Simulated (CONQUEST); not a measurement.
# CsSnBr3 (P1) in CONQUEST: convergence with k mesh

Aim: find how far k mesh must go before the results for CsSnBr3 settle, at PBE. This setting moves, with any that are tied to it; all else stays.

All numbers are computed with CONQUEST 1.3; they aren't measurements. Logs are shortened: lines on timing, memory, paths and dates and some standing lists are left out, and cuts for length are marked.

## Step 1: The cell of the first run

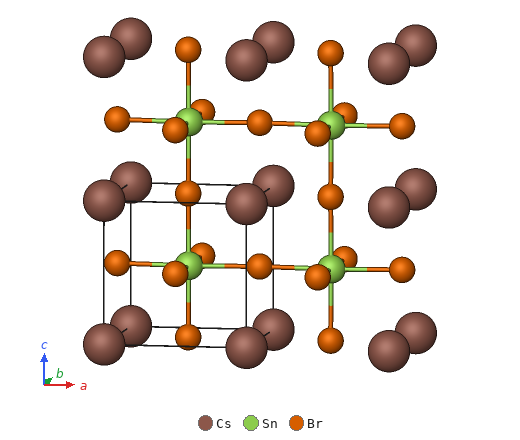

The structure, seen slightly off an axis (caesium brown, tin green, bromine orange).

The cell is a database's computed one.

The cell isn't the ideal one: atoms moved at random.

## Step 2: With k mesh 1 × 1 × 1

File Conquest_input:

```
IO.Title CsSnBr3
IO.Coordinates coords.dat
IO.FractionalAtomicCoords T
IO.Iprint 2
IO.Iprint_init 1
General.NumberOfSpecies 3
General.PseudopotentialType hamann
AtomMove.TypeOfRun static
AtomMove.FullStress T
Grid.GridCutoff 120
DM.SolutionMethod diagon
Diag.MPMesh T
Diag.GammaCentred T
Diag.MPMeshX 1
Diag.MPMeshY 1
Diag.MPMeshZ 1
Diag.kT 0.00183747
minE.SCTolerance 1e-6
SC.MaxIters 100
IO.AtomChargeOutput T
%block ChemicalSpeciesLabel
1 132.910 Cs
2 118.710 Sn
3 79.900 Br
%endblock
```

File coords.dat:

```
   11.0341214431     0.0000000000     0.0000000000
    0.0000000000    11.0341214431     0.0000000000
    0.0000000000     0.0000000000    11.0341214431
5
  0.0015710000   0.0011470000   0.0008030000 1 T T T
  0.5019000000   0.5011520000   0.4973490000 2 T T T
  0.4973000000   0.5014150000   0.9993420000 3 T T T
  0.9987900000   0.5055580000   0.5027040000 3 T T T
  0.5010830000   0.0002970000   0.5032310000 3 T T T
```

Potentials or basis: PseudoDojo NC PBE, DZP, grid cutoff 120 Ha.

Command:

```sh
OMP_NUM_THREADS=1 Conquest
```

Standard output:

```text
Simulation cell dimensions:    11.0341 a0 x    11.0341 a0 x    11.0341 a0

      Atomic coordinates (a0)
         Atom         X         Y         Z  Species
            1    0.0173    0.0127    0.0089        1
            2    5.5380    5.5298    5.4878        2
            3    5.4873    5.5327   11.0269        3
            4   11.0208    5.5784    5.5469        3
            5    5.5290    0.0033    5.5527        3

WARNING: matrix size is a prime number      71

WARNING: prime: set block_size_c = block_size_r = 1

         Monkhorst-Pack mesh:   1 x   1 x   1 gamma-centred
        This calculation includes non-local pseudopotentials,
         with a maximum core radius of     12.36898661

    Job title: CsSnBr3
    Job to be run: static calculation

[... 5 lines left out ...]
      Using Fermi-Dirac smearing

    Integration grid size:     60 x   60 x   60

    Integration grid spacing:  0.184 a0 x 0.184 a0 x 0.184 a0

    Number of species:  3
    --------------------------------------------------------
    |   #  mass (au)  Charge (e)  SF Rad (a0)  NSF  Label  |
    --------------------------------------------------------
    |   1    132.910       9.000       12.689   14  Cs     |
    |   2    118.710      14.000        7.908   18  Sn     |
    |   3     79.900       7.000        6.253   13  Br     |
    --------------------------------------------------------
          SCF tolerance:                 0.00000100
          SCF iterations:               100

    The functional used will be GGA PBE96

           radial cut-off to be used is taken to be max PAO cut-off radius for this species:   12.368987

           greatest ang. mom. for making density from PAOs:  2

           radial cut-off to be used is taken to be max PAO cut-off radius for this species:    7.583710

           greatest ang. mom. for making density from PAOs:  2

           radial cut-off to be used is taken to be max PAO cut-off radius for this species:    5.967027

           greatest ang. mom. for making density from PAOs:  2
    Minimum blocs/proc is     3375. Maximum blocs/proc is     3375
    set_atom_dens: In set_atomic_density, electrons :      44.000000000000
 matrix_size & matrix_size_padH =           71          71

    Screened ion int: energy:    -108.838570181273 Ha

    new_SC_potl: Starting.  Tolerance:  0.10000E-05

    PulayMixSC: Starting Pulay mixing, A_up =  0.500 A_dn =  0.500
    PulayMixSC: Spin non-polarised calculation.
          Harris-Foulkes Energy            :      -149.697694187382552 Ha
          (TS=0 as O(N) or entropic contribution is negligible)
          DFT Total Energy                 :      -149.660014585381532 Ha
          Total number of electrons        :        43.999999999999758
    PulayMixSC: Pulay iteration     1 residual:              0.15925E-02
          Harris-Foulkes Energy            :      -149.678582289053310 Ha
          (TS=0 as O(N) or entropic contribution is negligible)
          DFT Total Energy                 :      -149.678091010995786 Ha
          Total number of electrons        :        44.000004983309822
    PulayMixSC: Pulay iteration     2 residual:              0.69393E-03
          Harris-Foulkes Energy            :      -149.678357237575653 Ha
          (TS=0 as O(N) or entropic contribution is negligible)
          DFT Total Energy                 :      -149.678304708451122 Ha
          Total number of electrons        :        44.000009009391498
    PulayMixSC: Pulay iteration     3 residual:              0.28520E-03
          Harris-Foulkes Energy            :      -149.678335034301682 Ha
          (TS=0 as O(N) or entropic contribution is negligible)
          DFT Total Energy                 :      -149.678335143827610 Ha
          Total number of electrons        :        44.000014599829690
    PulayMixSC: Pulay iteration     4 residual:              0.32072E-04
          Harris-Foulkes Energy            :      -149.678336324225540 Ha
          (TS=0 as O(N) or entropic contribution is negligible)
          DFT Total Energy                 :      -149.678335864676853 Ha
          Total number of electrons        :        44.000016438229714
    PulayMixSC: Pulay iteration     5 residual:              0.80018E-05
          Harris-Foulkes Energy            :      -149.678336247280129 Ha
          (TS=0 as O(N) or entropic contribution is negligible)
          DFT Total Energy                 :      -149.678336242925923 Ha
          Total number of electrons        :        44.000016733808266
    PulayMixSC: Pulay iteration     6 residual:              0.22633E-05
          Harris-Foulkes Energy            :      -149.678336249836576 Ha
          (TS=0 as O(N) or entropic contribution is negligible)
          DFT Total Energy                 :      -149.678336249557390 Ha
          Total number of electrons        :        44.000016755385467
    PulayMixSC: Pulay iteration     7 residual:              0.70428E-06
    PulayMixSC: Reached SCF tolerance of  0.70428E-06 after      7 iterations
      | Number of electrons      =        44.000017
      |* band energy as 2Tr[K.H] =       -24.968445425290113 Ha
      |  screened ion-ion energy =      -108.838570181273155 Ha
      |  Ha correction           =         0.403758214671133 Ha
      |  XC correction           =       -16.275083788595367 Ha
      |* Harris-Foulkes energy   =      -149.678336249836576 Ha
      |* DFT total energy        =      -149.678336249557390 Ha
      |  estimated accuracy      =        -0.000000000279186 Ha

    force: Forces on atoms (Ha/a0)
    force:  Atom   X              Y              Z
    force:     1   0.0001163602  -0.0004120689  -0.0003935810
    force:     2  -0.0022308465   0.0005403568   0.0030050815
    force:     3   0.0004102342  -0.0002752644  -0.0003389885
    force:     4   0.0012122643  -0.0005944814  -0.0010971398
    force:     5   0.0002825382   0.0006505406  -0.0010747996

    force: Maximum force :        0.00300508(Ha/a0) on atom         2 in z direction
    force: Force Residual:        0.00198400 Ha/a0
    force: Total stress:          0.91038652     0.00064312    -0.00260063 GPa
                             0.00064312     0.91441928    -0.00156539
                            -0.00260063    -0.00156539     0.92312103
    force: Average pressure:     -0.91597561 GPa

    force: Finished force
    get_E_and_F: Change in energy during last step of electronic optimisation: -0.25564E-08

    BIBLIOGRAPHY: Please consider citing the following references in the conquest.bib file
[... 5 lines left out ...]
    XC functional:    Perdew1996

    Warnings written to file Conquest_warnings; please check
```

Run time: 50 s. Hardware: 1 thread of AMD EPYC 7B13 (Zen 3), shared host; peak memory 1.2 GiB.

Results:

```yaml
Free_energy: -4072.9550 eV
Pressure: -0.9 GPa
Largest_force: 0.194 eV/Å
Band_gap_on_the_k_mesh: 5.10 eV, direct
Mulliken_charges: Cs +0.69; Sn +0.52; Br -0.40 e
```

## Step 3: With k mesh 2 × 2 × 2

Conquest_input: that of step 2 with these lines changed.

```diff
@@ -13,5 +13,5 @@
 Diag.GammaCentred T
-Diag.MPMeshX 1
-Diag.MPMeshY 1
-Diag.MPMeshZ 1
+Diag.MPMeshX 2
+Diag.MPMeshY 2
+Diag.MPMeshZ 2
 Diag.kT 0.00183747
```

coords.dat is that of step 2.

Potentials or basis: PseudoDojo NC PBE, DZP, grid cutoff 120 Ha.

Command:

```sh
OMP_NUM_THREADS=1 Conquest
```

Run time: 54 s. Hardware: 1 thread of AMD EPYC 7B13 (Zen 3), shared host; peak memory 1.2 GiB.

Results:

| Property | Result |
| --- | --- |
| Free energy | -4069.2241 eV |
| Pressure | 2.3 GPa |
| Largest force | 0.084 eV/Å |
| Band gap on the k mesh | 0.45 eV, direct |
| Mulliken charges | Cs +0.35; Sn +0.61; Br -0.32 e |

## Step 4: With k mesh 3 × 3 × 3

Conquest_input: that of step 3 with these lines changed.

```diff
@@ -13,5 +13,5 @@
 Diag.GammaCentred T
-Diag.MPMeshX 2
-Diag.MPMeshY 2
-Diag.MPMeshZ 2
+Diag.MPMeshX 3
+Diag.MPMeshY 3
+Diag.MPMeshZ 3
 Diag.kT 0.00183747
```

coords.dat is that of step 3.

Command:

```sh
OMP_NUM_THREADS=1 Conquest
```

It took 59 s on 1 thread of AMD EPYC 7B13 (Zen 3), shared host; peak memory 1.2 GiB.

The run converged. Its results:

* Free energy: -4070.2079 eV
* Pressure: 0.4 GPa
* Largest force: 0.041 eV/Å
* Band gap on the k mesh: 3.30 eV, direct
* Mulliken charges: Cs +0.37; Sn +0.47; Br -0.28 e

## Step 5: With k mesh 4 × 4 × 4

Conquest_input: that of step 4 with these lines changed.

```diff
@@ -13,5 +13,5 @@
 Diag.GammaCentred T
-Diag.MPMeshX 3
-Diag.MPMeshY 3
-Diag.MPMeshZ 3
+Diag.MPMeshX 4
+Diag.MPMeshY 4
+Diag.MPMeshZ 4
 Diag.kT 0.00183747
```

coords.dat is that of step 4.

Command:

```sh
OMP_NUM_THREADS=1 Conquest
```

Wall time 80 s (1 thread of AMD EPYC 7B13 (Zen 3), shared host); peak memory 1.2 GiB.

The run converged. Its results:

| Item | Value |
| --- | --- |
| Free energy | -4069.9969 eV |
| Pressure | 0.9 GPa |
| Largest force | 0.018 eV/Å |
| Band gap on the k mesh | 0.53 eV, direct |
| Mulliken charges | Cs +0.36; Sn +0.51; Br -0.29 e |

## Step 6: With k mesh 5 × 5 × 5

Conquest_input: that of step 5 with these lines changed.

```diff
@@ -13,5 +13,5 @@
 Diag.GammaCentred T
-Diag.MPMeshX 4
-Diag.MPMeshY 4
-Diag.MPMeshZ 4
+Diag.MPMeshX 5
+Diag.MPMeshY 5
+Diag.MPMeshZ 5
 Diag.kT 0.00183747
```

coords.dat is that of step 5.

Potentials or basis: PseudoDojo NC PBE, DZP, grid cutoff 120 Ha.

Command:

```sh
OMP_NUM_THREADS=1 Conquest
```

It took 89 s on 1 thread of AMD EPYC 7B13 (Zen 3), shared host; peak memory 1.2 GiB.

The run converged. Its results:

```
Free energy            : -4070.0702 eV
Pressure               : 0.7 GPa
Largest force          : 0.028 eV/Å
Band gap on the k mesh : 1.91 eV, direct
Mulliken charges       : Cs +0.37; Sn +0.49; Br -0.29 e
```

## Step 7: With k mesh 6 × 6 × 6

Conquest_input: that of step 6 with these lines changed.

```diff
@@ -13,5 +13,5 @@
 Diag.GammaCentred T
-Diag.MPMeshX 5
-Diag.MPMeshY 5
-Diag.MPMeshZ 5
+Diag.MPMeshX 6
+Diag.MPMeshY 6
+Diag.MPMeshZ 6
 Diag.kT 0.00183747
```

coords.dat is that of step 6.

Command:

```sh
OMP_NUM_THREADS=1 Conquest
```

Wall time 2.4 min (1 thread of AMD EPYC 7B13 (Zen 3), shared host); peak memory 1.2 GiB.

Results (log left out):

```yaml
Free_energy: -4070.0452 eV
Pressure: 0.8 GPa
Largest_force: 0.024 eV/Å
Band_gap_on_the_k_mesh: 0.53 eV, direct
Mulliken_charges: Cs +0.37; Sn +0.50; Br -0.29 e
```

## Step 8: With k mesh 7 × 7 × 7

Conquest_input: that of step 7 with these lines changed.

```diff
@@ -13,5 +13,5 @@
 Diag.GammaCentred T
-Diag.MPMeshX 6
-Diag.MPMeshY 6
-Diag.MPMeshZ 6
+Diag.MPMeshX 7
+Diag.MPMeshY 7
+Diag.MPMeshZ 7
 Diag.kT 0.00183747
```

coords.dat is that of step 7.

Command:

```sh
OMP_NUM_THREADS=1 Conquest
```

Wall time 2.6 min (1 thread of AMD EPYC 7B13 (Zen 3), shared host); peak memory 1.2 GiB.

Results (log left out):

| Quantity | Value |
| --- | --- |
| Free energy | -4070.0557 eV |
| Pressure | 0.7 GPa |
| Largest force | 0.026 eV/Å |
| Band gap on the k mesh | 1.37 eV, direct |
| Mulliken charges | Cs +0.37; Sn +0.49; Br -0.29 e |

## Step 9: Summary

| k mesh | energy less the tightest run, at zero smearing (meV/atom) | pressure (GPa) | largest force (eV/Å) | gap on the mesh (eV) | SCF cycles | CPU time (s) | peak memory (GiB) |
| --- | --- | --- | --- | --- | --- | --- | --- |
| 1 × 1 × 1 | -579.86 | -0.92 | 0.194 | 5.104 | 7 | 50 | 1.2 |
| 2 × 2 × 2 | 166.58 | 2.34 | 0.084 | 0.449 | 7 | 54 | 1.2 |
| 3 × 3 × 3 | -30.43 | 0.41 | 0.041 | 3.304 | 7 | 59 | 1.2 |
| 4 × 4 × 4 | 11.78 | 0.94 | 0.018 | 0.525 | 7 | 80 | 1.2 |
| 5 × 5 × 5 | -2.90 | 0.68 | 0.028 | 1.907 | 7 | 89 | 1.2 |
| 6 × 6 × 6 | 2.11 | 0.78 | 0.024 | 0.534 | 7 | 140 | 1.2 |
| 7 × 7 × 7 | 0.00 | 0.73 | 0.026 | 1.374 | 7 | 160 | 1.2 |

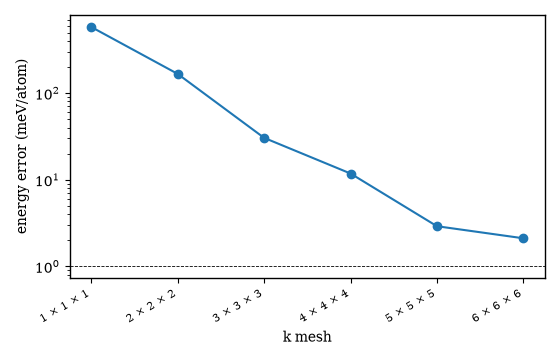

Size of the energy error against the tightest run, which is left out; errors under 0.01 meV/atom are drawn at 0.01, and the dashed line marks 1 meV/atom.

Against the tightest run, the pressure stays within 0.1 GPa from 5 × 5 × 5 on; the largest force stays within 0.005 eV/Å from 5 × 5 × 5 on. Not settled before the last step: the energy (to 1 meV/atom), the gap on the mesh (to 0.01 eV). Meshes of other sizes hit other points, so gaps and Fermi surfaces needn't settle smoothly. The tightest run that finished is the yardstick and may itself not be fully converged.

Caveats: spin-orbit coupling is left out, which moves the levels of the heavy elements; an odd mesh through Γ misses points on the zone boundary, where band edges often lie; the basis of atomic orbitals isn't converged, which shifts pressures, moduli and gaps.
